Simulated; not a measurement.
```xyz
4
Lattice="3.7996 0.0000 0.0000 0.0000 3.7996 0.0000 0.0000 0.0000 5.3684" Properties=species:S:1:pos:R:3 pbc="T T T"
Ba    1.8998    1.8998    2.6842
Sr    0.0000    0.0000    0.0000
O     1.8998    1.8998    0.0000
O     0.0000    0.0000    2.6842
```

Space group P4/mmm; a structure from a database of computed crystals, not necessarily the ambient phase; started from the database structure prototype, which need not be the ambient phase.

These are results of DFT, PBE, plane waves, PAW, not measurements.

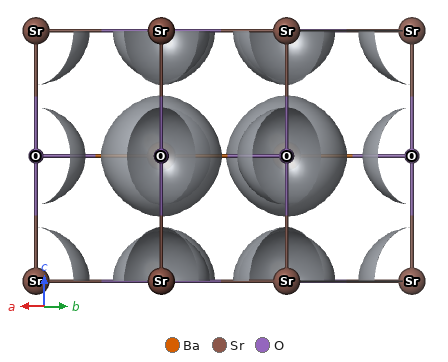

BaSrO2. Isosurface of the valence electron density at 0.3 e/Å³ (grey), seen along [110]. Sticks mark near contacts.

The density is the valence pseudo-density of a PAW calculation; it isn't the true density close to the nuclei.

Which contacts does the surface bridge?

Answer. At this value the density breaks into separate islands; it holds about 80 % of the electrons treated as valence (semicore included). It bridges none of the near contacts. It is pinched off along the shortest Ba–O (2.68 Å) and Sr–O (2.68 Å) contacts. On the grid the lowest density along these lines, outside the cores, is 0.24 e/Å³ (Ba–O, 2.68 Å) and 0.19 e/Å³ (Sr–O, 2.68 Å).

Does the calculation give a band gap?

Answer. It is gapped, with a Kohn–Sham gap of 2.2 eV on the k-point mesh, an upper bound to the gap of this method.

Run time: the PBE band structure behind this (4 atoms in its input) needed 4 s (wall time) on 2 threads of Arm Neoverse V2, with a peak memory of 0.37 GiB. Command: `dft run input.yaml --threads 2 --pin off --max-ram 2211MiB --backend cpu --events-out ev --progress --plain --runs-dir out`. The host was shared with other jobs. The program was a development build.
